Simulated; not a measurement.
Geometry relaxation of Ta$_{16}$H$_{3}$N$_{17}$ (part 3 of 5)

Ta$_{16}$H$_{3}$N$_{17}$ (slab, 36 atoms in the cell); DFT PBE, scalar-relativistic, plane waves, PAW, no spin polarisation; cutoff 420 eV, 4×3×1 k-mesh, Gaussian smearing of 0.1 eV. The structure derives from an entry of the Crystallography Open Database. The input holds or restrains some coordinates. It belongs to a series of runs on one base structure; here: 1 NH3 a cell, inverted, over a bridge N-Ta site.

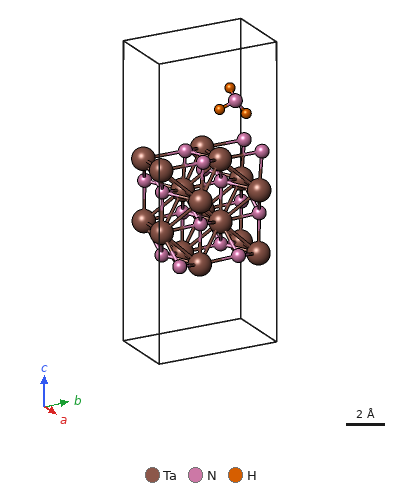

The geometry at step 5 of the log (ball-and-stick view of the cell of the calculation, with the vacuum cut short, seen slightly off an axis).

Output, continued:
```
--- Relaxed structure (19 steps of the walk, 19 accepted, 0 SCFs on fresh bases) ---
  F+E_penalty+E_count = -165512.88248442 eV   max|allowed force component| = 2.796e-2 eV/Å
  atoms:
    - { symbol: Ta, position: [0.21611937100000006, 0.9322387421000002, 0.3115973972] }
    - { symbol: Ta, position: [0.21611937100000003, 0.4322387421000001, 0.3115973972] }
    - { symbol: Ta, position: [0.7161193710000002, 0.9322387421000002, 0.3115973972] }
    - { symbol: Ta, position: [0.7161193710000001, 0.4322387421000001, 0.3115973972] }
    - { symbol: N, position: [0.8593432452000003, 0.7186864905000001, 0.32403803690000005] }
    - { symbol: N, position: [0.8593432452000002, 0.21868649050000002, 0.32403803690000005] }
    - { symbol: N, position: [0.3593432452, 0.7186864905000001, 0.32403803690000005] }
    - { symbol: N, position: [0.3593432452, 0.21868649050000002, 0.32403803690000005] }
    - { symbol: Ta, position: [0.07546261620000005, 0.6509252325000001, 0.3862412352] }
    - { symbol: Ta, position: [0.0754626162, 0.15092523250000003, 0.3862412352] }
    - { symbol: Ta, position: [0.5754626162000002, 0.6509252325000001, 0.3862412352] }
    - { symbol: Ta, position: [0.5754626162000002, 0.15092523250000003, 0.3862412352] }
    - { symbol: N, position: [0.7186864905000001, 0.43737298100000005, 0.39868187490000007] }
    - { symbol: N, position: [0.7186864905000001, 0.9373729810000002, 0.39868187490000007] }
    - { symbol: N, position: [0.2186864905, 0.43737298100000005, 0.39868187490000007] }
    - { symbol: N, position: [0.21868649050000005, 0.9373729810000002, 0.39868187490000007] }
    - { symbol: Ta, position: [0.9346289958785632, 0.37162226238409224, 0.4614319924699874] }
    - { symbol: Ta, position: [0.9360463692569636, 0.8716468529012555, 0.46157841530142807] }
    - { symbol: Ta, position: [0.4372668971647603, 0.37169593901509485, 0.46144067816132595] }
    - { symbol: Ta, position: [0.4357069878380282, 0.8712274879640871, 0.4616489788835113] }
    - { symbol: N, position: [0.578468393850957, 0.1565563857189237, 0.4734714188611345] }
    - { symbol: N, position: [0.5795402200740749, 0.6568345121955552, 0.47384751442301315] }
    - { symbol: N, position: [0.07824306736655708, 0.156284586673578, 0.4733135510657522] }
    - { symbol: N, position: [0.07760879963972794, 0.6567216690640728, 0.4738422001458745] }
    - { symbol: Ta, position: [0.7908386957073945, 0.08285990531197401, 0.5350067823534741] }
    - { symbol: Ta, position: [0.7942972904242286, 0.5882050460090547, 0.5363648498202445] }
    - { symbol: Ta, position: [0.29232408443217495, 0.08332140334768122, 0.5349881157452621] }
    - { symbol: Ta, position: [0.2878145602958504, 0.575481720710314, 0.5339228685368594] }
    - { symbol: N, position: [0.4476185144642775, 0.8958226337599807, 0.5454234849753766] }
    - { symbol: N, position: [0.4430369072910706, 0.3895360376106799, 0.5446934498679243] }
    - { symbol: N, position: [0.9475389313969376, 0.8947182563206244, 0.545598837834929] }
    - { symbol: N, position: [0.9470091243443808, 0.3889654029869132, 0.5445496061628285] }
    - { symbol: N, position: [-0.19158516168023976, 0.5961992757692096, 0.626008179836534] }
    - { symbol: H, position: [-0.05339301341175534, 0.7040622266729282, 0.638511041786563] }
    - { symbol: H, position: [-0.16565853747795048, 0.48730368820400827, 0.6391602906664667] }
    - { symbol: H, position: [-0.3505161546596981, 0.5991333056262742, 0.6411239332541772] }
```

Trajectory as extended XYZ (Å, eV, eV/Å), 14 of the 19 frames kept, from step=1 to step=19:
```
36
Lattice="5.9004 0.0000 0.0000 -2.9502 7.7265 0.0000 0.0000 0.0000 25.6742" Properties=species:S:1:pos:R:3:forces:R:3 step=1 energy=-165511.85327
Ta   -1.4751    7.2030    8.0000    0.0019   0.2465   0.5080
Ta    0.0000    3.3397    8.0000    0.0039   0.2471   0.5027
Ta    1.4751    7.2030    8.0000    0.0055   0.2408   0.5027
Ta    2.9502    3.3397    8.0000    0.0031   0.2471   0.5064
N     2.9502    5.5529    8.3194   -0.0014  -0.4914   0.4866
N     4.4253    1.6897    8.3194   -0.0025  -0.4894   0.4922
N     0.0000    5.5529    8.3194   -0.0054  -0.4936   0.4898
N     1.4751    1.6897    8.3194   -0.0032  -0.4900   0.4845
Ta   -1.4751    5.0294    9.9164    0.0024   0.1918  -0.5535
Ta    0.0000    1.1661    9.9164    0.0011   0.1908  -0.5455
Ta    1.4751    5.0294    9.9164    0.0010   0.1932  -0.5537
Ta    2.9502    1.1661    9.9164    0.0026   0.1917  -0.5468
N     2.9502    3.3794   10.2358   -0.0006   0.0547  -0.4404
N     1.4751    7.2426   10.2358   -0.0009   0.0554  -0.4446
N     0.0000    3.3794   10.2358   -0.0039   0.0564  -0.4425
N    -1.4751    7.2426   10.2358   -0.0034   0.0527  -0.4398
Ta    4.4256    2.8695   11.8494    0.0081   0.0147   0.0201
Ta    2.9505    6.7328   11.8494    0.0036  -0.0068  -0.0109
Ta    1.4754    2.8695   11.8494   -0.0085   0.0062   0.0050
Ta    0.0003    6.7328   11.8494   -0.0034   0.0042   0.0026
N     2.9508    1.2107   12.1598    0.0011  -0.0082   0.0012
N     1.4757    5.0740   12.1598   -0.0070  -0.0173   0.0124
N     0.0007    1.2107   12.1598   -0.0020  -0.0095   0.0005
N    -1.4744    5.0740   12.1598    0.0083  -0.0051   0.0109
Ta    4.4255    0.6266   13.7319   -0.0399   0.0089  -0.0258
Ta    2.9504    4.4898   13.7319   -0.0710   0.0068  -0.1249
Ta    1.4753    0.6266   13.7319    0.0372   0.0074   0.0405
Ta    0.0002    4.4898   13.7319    0.0514   0.0915   0.0225
N     0.0002    6.8983   13.9957    0.0339  -0.0003  -0.0440
N     1.4753    3.0350   13.9957    0.0006  -0.0326  -0.0083
N     2.9504    6.8983   13.9957   -0.0432  -0.0376   0.0317
N     4.4254    3.0350   13.9957   -0.0124  -0.0172   0.0511
N    -2.2974    5.2209   17.1198   -0.5518  -0.3670   0.0226
H    -2.9500    5.6941   16.4557    0.4369  -0.2722   0.4829
H    -2.2645    4.2145   16.8424   -0.0961   0.7426   0.3030
H    -2.7480    5.2582   18.0612    0.2539  -0.1133  -0.7977
36
Lattice="5.9004 0.0000 0.0000 -2.9502 7.7265 0.0000 0.0000 0.0000 25.6742" Properties=species:S:1:pos:R:3:forces:R:3 step=2 energy=-165511.88212
Ta   -1.4751    7.2030    8.0000    0.0039   0.2453   0.5061
Ta    0.0000    3.3397    8.0000    0.0030   0.2455   0.5024
Ta    1.4751    7.2030    8.0000    0.0041   0.2422   0.5014
Ta    2.9502    3.3397    8.0000    0.0048   0.2503   0.5102
N     2.9502    5.5529    8.3194   -0.0009  -0.4928   0.4865
N     4.4253    1.6897    8.3194   -0.0007  -0.4891   0.4934
N     0.0000    5.5529    8.3194   -0.0061  -0.4934   0.4890
N     1.4751    1.6897    8.3194   -0.0056  -0.4919   0.4863
Ta   -1.4751    5.0294    9.9164    0.0050   0.1874  -0.5557
Ta    0.0000    1.1661    9.9164   -0.0059   0.1906  -0.5332
Ta    1.4751    5.0294    9.9164   -0.0125   0.1932  -0.5801
Ta    2.9502    1.1661    9.9164    0.0007   0.2084  -0.5481
N     2.9502    3.3794   10.2358    0.0002   0.0554  -0.4386
N     1.4751    7.2426   10.2358   -0.0035   0.0589  -0.4460
N     0.0000    3.3794   10.2358   -0.0130   0.0564  -0.4419
N    -1.4751    7.2426   10.2358   -0.0099   0.0530  -0.4463
Ta    4.4261    2.8707   11.8528    0.0035   0.0091  -0.0351
Ta    2.9495    6.7313   11.8495    0.0053   0.0521  -0.0165
Ta    1.4731    2.8694   11.8484   -0.0152  -0.0323   0.0091
Ta   -0.0006    6.7345   11.8477   -0.0081  -0.0113   0.0086
N     2.9482    1.2116   12.1601    0.0194  -0.0128   0.0028
N     1.4702    5.0739   12.1566    0.0306  -0.0160   0.0172
N     0.0007    1.2093   12.1604   -0.0142   0.0030   0.0093
N    -1.4724    5.0747   12.1600   -0.0225  -0.0031  -0.0031
Ta    4.4229    0.6299   13.7299    0.0095   0.0013   0.0184
Ta    2.9430    4.4879   13.7191    0.0388   0.0223   0.1248
Ta    1.4743    0.6237   13.7357   -0.0081   0.0402  -0.0563
Ta    0.0017    4.4963   13.7362   -0.0407   0.0033  -0.0410
N     0.0032    6.8987   13.9920   -0.0256  -0.0316   0.0208
N     1.4706    3.0322   13.9936    0.0101   0.0072  -0.0088
N     2.9433    6.8965   13.9974    0.0299  -0.0248   0.0140
N     4.4239    3.0404   14.0005   -0.0130  -0.0171  -0.0188
N    -2.2532    5.1856   17.1665   -0.6443   0.0016  -0.1147
H    -2.7657    5.7574   16.4547    0.3837  -0.4064   0.5355
H    -2.3070    4.2019   16.8529    0.0402   0.3529   0.0685
H    -2.8262    5.2174   18.0322    0.2561   0.0406  -0.5196
36
Lattice="5.9004 0.0000 0.0000 -2.9502 7.7265 0.0000 0.0000 0.0000 25.6742" Properties=species:S:1:pos:R:3:forces:R:3 step=4 energy=-165511.93412
Ta   -1.4751    7.2030    8.0000    0.0049   0.2441   0.5058
Ta    0.0000    3.3397    8.0000    0.0039   0.2475   0.5062
Ta    1.4751    7.2030    8.0000    0.0027   0.2449   0.5073
Ta    2.9502    3.3397    8.0000    0.0046   0.2515   0.5075
N     2.9502    5.5529    8.3194   -0.0027  -0.4962   0.4908
N     4.4253    1.6897    8.3194   -0.0023  -0.4915   0.4908
N     0.0000    5.5529    8.3194   -0.0034  -0.4952   0.4881
N     1.4751    1.6897    8.3194   -0.0046  -0.4920   0.4915
Ta   -1.4751    5.0294    9.9164   -0.0033   0.1905  -0.5438
Ta    0.0000    1.1661    9.9164   -0.0014   0.1900  -0.5278
Ta    1.4751    5.0294    9.9164   -0.0063   0.2094  -0.5606
Ta    2.9502    1.1661    9.9164   -0.0050   0.2017  -0.5442
N     2.9502    3.3794   10.2358   -0.0063   0.0614  -0.4404
N     1.4751    7.2426   10.2358   -0.0002   0.0544  -0.4363
N     0.0000    3.3794   10.2358   -0.0170   0.0584  -0.4420
N    -1.4751    7.2426   10.2358   -0.0106   0.0525  -0.4363
Ta    4.4241    2.8690   11.8514    0.0113   0.0206  -0.0268
Ta    2.9504    6.7319   11.8510    0.0009   0.0292   0.0310
Ta    1.4730    2.8723   11.8496    0.0068  -0.0507  -0.0079
Ta   -0.0005    6.7344   11.8497    0.0017  -0.0274   0.0156
N     2.9496    1.2105   12.1602    0.0076  -0.0057  -0.0010
N     1.4721    5.0753   12.1604    0.0189  -0.0200   0.0032
N     0.0006    1.2091   12.1608   -0.0086   0.0019   0.0023
N    -1.4751    5.0719   12.1612   -0.0025   0.0193  -0.0124
Ta    4.4237    0.6275   13.7339    0.0160  -0.0485   0.0019
Ta    2.9443    4.4894   13.7273    0.0475   0.0611   0.0972
Ta    1.4768    0.6322   13.7307   -0.0194  -0.0512   0.0404
Ta   -0.0018    4.4930   13.7330   -0.0191   0.0036  -0.0451
N    -0.0022    6.8947   13.9972    0.0211   0.0404  -0.0385
N     1.4716    3.0327   13.9949   -0.0179  -0.0114  -0.0079
N     2.9533    6.8951   14.0056   -0.0308   0.0451  -0.0726
N     4.4237    3.0338   13.9954    0.0049  -0.0138   0.0384
N    -2.1611    5.1258   17.1450    0.0048  -0.1569  -0.0950
H    -2.3829    5.7640   16.3735    0.0213   0.0103   0.0077
H    -2.1227    4.1734   16.7651    0.0366   0.1134   0.0445
H    -2.9500    5.1497   17.7940   -0.0536   0.0076  -0.0346
36
Lattice="5.9004 0.0000 0.0000 -2.9502 7.7265 0.0000 0.0000 0.0000 25.6742" Properties=species:S:1:pos:R:3:forces:R:3 step=5 energy=-165511.95422
Ta   -1.4751    7.2030    8.0000    0.0050   0.2443   0.5052
Ta    0.0000    3.3397    8.0000    0.0032   0.2485   0.5103
Ta    1.4751    7.2030    8.0000    0.0029   0.2428   0.5063
Ta    2.9502    3.3397    8.0000    0.0053   0.2500   0.5058
N     2.9502    5.5529    8.3194   -0.0025  -0.4965   0.4928
N     4.4253    1.6897    8.3194   -0.0038  -0.4908   0.4904
N     0.0000    5.5529    8.3194   -0.0037  -0.4956   0.4861
N     1.4751    1.6897    8.3194   -0.0027  -0.4931   0.4910
Ta   -1.4751    5.0294    9.9164   -0.0093   0.1907  -0.5439
Ta    0.0000    1.1661    9.9164   -0.0039   0.1940  -0.5283
Ta    1.4751    5.0294    9.9164    0.0102   0.1938  -0.5535
Ta    2.9502    1.1661    9.9164    0.0036   0.1943  -0.5361
N     2.9502    3.3794   10.2358   -0.0041   0.0598  -0.4359
N     1.4751    7.2426   10.2358    0.0035   0.0522  -0.4379
N     0.0000    3.3794   10.2358   -0.0105   0.0546  -0.4364
N    -1.4751    7.2426   10.2358   -0.0068   0.0512  -0.4368
Ta    4.4243    2.8705   11.8523   -0.0020  -0.0008  -0.0048
Ta    2.9505    6.7334   11.8508    0.0128  -0.0190   0.0018
Ta    1.4750    2.8693   11.8492    0.0162   0.0292   0.0318
Ta    0.0009    6.7321   11.8492   -0.0190   0.0199   0.0016
N     2.9506    1.2085   12.1607    0.0019   0.0170  -0.0062
N     1.4766    5.0727   12.1617   -0.0048   0.0103  -0.0044
N     0.0006    1.2091   12.1614   -0.0026   0.0072  -0.0118
N    -1.4758    5.0736   12.1612    0.0069  -0.0045   0.0090
Ta    4.4238    0.6276   13.7332   -0.0046  -0.0035   0.0028
Ta    2.9487    4.4935   13.7375   -0.0129   0.0204  -0.0164
Ta    1.4765    0.6311   13.7323    0.0108  -0.0025  -0.0143
Ta   -0.0008    4.4923   13.7286    0.0252  -0.0377  -0.0120
N    -0.0009    6.8958   13.9940   -0.0005   0.0078   0.0103
N     1.4737    3.0331   13.9937   -0.0180  -0.0097   0.0201
N     2.9512    6.8982   14.0005    0.0077  -0.0059   0.0165
N     4.4266    3.0320   13.9989    0.0087   0.0074  -0.0043
N    -2.1688    5.1055   17.1095   -0.1576  -0.1148  -0.0539
H    -2.2761    5.7618   16.3285    0.0288   0.0073   0.0132
H    -2.0522    4.1641   16.7216    0.0502   0.0608   0.0283
H    -3.0525    5.1039   17.6285    0.0664   0.0108  -0.0864
36
Lattice="5.9004 0.0000 0.0000 -2.9502 7.7265 0.0000 0.0000 0.0000 25.6742" Properties=species:S:1:pos:R:3:forces:R:3 step=7 energy=-165511.99143
Ta   -1.4751    7.2030    8.0000    0.0060   0.2440   0.5058
Ta    0.0000    3.3397    8.0000    0.0041   0.2487   0.5144
Ta    1.4751    7.2030    8.0000    0.0021   0.2402   0.5035
Ta    2.9502    3.3397    8.0000    0.0043   0.2509   0.5042
N     2.9502    5.5529    8.3194   -0.0025  -0.4999   0.4977
N     4.4253    1.6897    8.3194   -0.0051  -0.4924   0.4939
N     0.0000    5.5529    8.3194   -0.0034  -0.4963   0.4854
N     1.4751    1.6897    8.3194   -0.0007  -0.4933   0.4911
Ta   -1.4751    5.0294    9.9164   -0.0093   0.1958  -0.5423
Ta    0.0000    1.1661    9.9164    0.0027   0.2032  -0.5191
Ta    1.4751    5.0294    9.9164    0.0203   0.1989  -0.5460
Ta    2.9502    1.1661    9.9164    0.0076   0.2022  -0.5281
N     2.9502    3.3794   10.2358   -0.0016   0.0676  -0.4325
N     1.4751    7.2426   10.2358    0.0084   0.0533  -0.4348
N     0.0000    3.3794   10.2358   -0.0025   0.0561  -0.4331
N    -1.4751    7.2426   10.2358   -0.0034   0.0518  -0.4313
Ta    4.4247    2.8716   11.8524   -0.0081   0.0048   0.0191
Ta    2.9519    6.7336   11.8514    0.0038  -0.0151  -0.0110
Ta    1.4773    2.8706   11.8509    0.0115   0.0177  -0.0005
Ta    0.0014    6.7329   11.8498   -0.0032   0.0072  -0.0074
N     2.9521    1.2096   12.1607   -0.0015   0.0074  -0.0040
N     1.4790    5.0735   12.1628   -0.0013   0.0013   0.0029
N     0.0017    1.2099   12.1608   -0.0019  -0.0010  -0.0093
N    -1.4747    5.0741   12.1624   -0.0017  -0.0029   0.0083
Ta    4.4254    0.6287   13.7336   -0.0086   0.0094  -0.0003
Ta    2.9513    4.4976   13.7436   -0.0027   0.0559   0.0122
Ta    1.4782    0.6329   13.7320    0.0094   0.0170  -0.0056
Ta    0.0022    4.4901   13.7261    0.0165  -0.0416  -0.0234
N     0.0005    6.8975   13.9949    0.0000   0.0025   0.0202
N     1.4757    3.0327   13.9960   -0.0270  -0.0151   0.0136
N     2.9532    6.9005   14.0007    0.0056  -0.0127   0.0189
N     4.4298    3.0316   13.9989    0.0343  -0.0154  -0.0199
N    -2.2415    5.0519   16.9947   -0.3784  -0.1895  -0.2006
H    -2.1807    5.7415   16.2350   -0.0023  -0.0254   0.1027
H    -1.9702    4.1321   16.6256   -0.0437   0.1575   0.1109
H    -3.2254    4.9978   17.2990    0.3714   0.0067  -0.1559
36
Lattice="5.9004 0.0000 0.0000 -2.9502 7.7265 0.0000 0.0000 0.0000 25.6742" Properties=species:S:1:pos:R:3:forces:R:3 step=8 energy=-165512.02697
Ta   -1.4751    7.2030    8.0000    0.0059   0.2436   0.5057
Ta    0.0000    3.3397    8.0000    0.0046   0.2499   0.5170
Ta    1.4751    7.2030    8.0000    0.0021   0.2383   0.5013
Ta    2.9502    3.3397    8.0000    0.0036   0.2513   0.5025
N     2.9502    5.5529    8.3194   -0.0021  -0.5030   0.5018
N     4.4253    1.6897    8.3194   -0.0058  -0.4936   0.4975
N     0.0000    5.5529    8.3194   -0.0034  -0.4983   0.4857
N     1.4751    1.6897    8.3194    0.0009  -0.4935   0.4918
Ta   -1.4751    5.0294    9.9164   -0.0092   0.2037  -0.5405
Ta    0.0000    1.1661    9.9164    0.0075   0.2141  -0.5105
Ta    1.4751    5.0294    9.9164    0.0278   0.2119  -0.5464
Ta    2.9502    1.1661    9.9164    0.0095   0.2129  -0.5209
N     2.9502    3.3794   10.2358    0.0005   0.0774  -0.4321
N     1.4751    7.2426   10.2358    0.0133   0.0560  -0.4320
N     0.0000    3.3794   10.2358    0.0011   0.0607  -0.4343
N    -1.4751    7.2426   10.2358   -0.0008   0.0527  -0.4261
Ta    4.4247    2.8728   11.8530   -0.0042   0.0045   0.0071
Ta    2.9532    6.7338   11.8517   -0.0005   0.0006  -0.0001
Ta    1.4789    2.8730   11.8516    0.0127  -0.0205  -0.0131
Ta    0.0019    6.7343   11.8506    0.0032  -0.0095  -0.0063
N     2.9529    1.2114   12.1604    0.0004  -0.0096   0.0035
N     1.4812    5.0751   12.1633   -0.0019  -0.0142   0.0080
N     0.0026    1.2110   12.1601   -0.0013  -0.0129  -0.0036
N    -1.4740    5.0746   12.1636   -0.0030  -0.0004  -0.0004
Ta    4.4263    0.6301   13.7340   -0.0052  -0.0002   0.0032
Ta    2.9533    4.5023   13.7475   -0.0030   0.0885   0.0125
Ta    1.4801    0.6358   13.7318    0.0050   0.0105   0.0128
Ta    0.0054    4.4874   13.7229    0.0000  -0.0092  -0.0033
N     0.0013    6.8986   13.9976    0.0067   0.0205  -0.0126
N     1.4776    3.0326   13.9982   -0.0272  -0.0265  -0.0042
N     2.9557    6.9020   14.0033   -0.0046  -0.0060  -0.0066
N     4.4336    3.0314   13.9969    0.0348  -0.0388   0.0004
N    -2.2989    4.9947   16.8602   -0.2265  -0.0875  -0.2847
H    -2.1890    5.7158   16.1361    0.0058  -0.0231   0.1244
H    -1.9957    4.0869   16.4961    0.0119   0.0424   0.0702
H    -3.2880    4.9345   17.1204    0.1411   0.0072  -0.0671
```

Timing: the PBE relaxation behind this (36 atoms in its input) needed 20 min on 4 threads of Arm Neoverse V2, with a peak memory of 4.3 GiB. The command was `dft run input.yaml --threads 4 --pin off --max-ram 10240MiB --backend cpu --events-out ev --progress --plain --runs-dir out`. The host was shared, and the program was a development build.
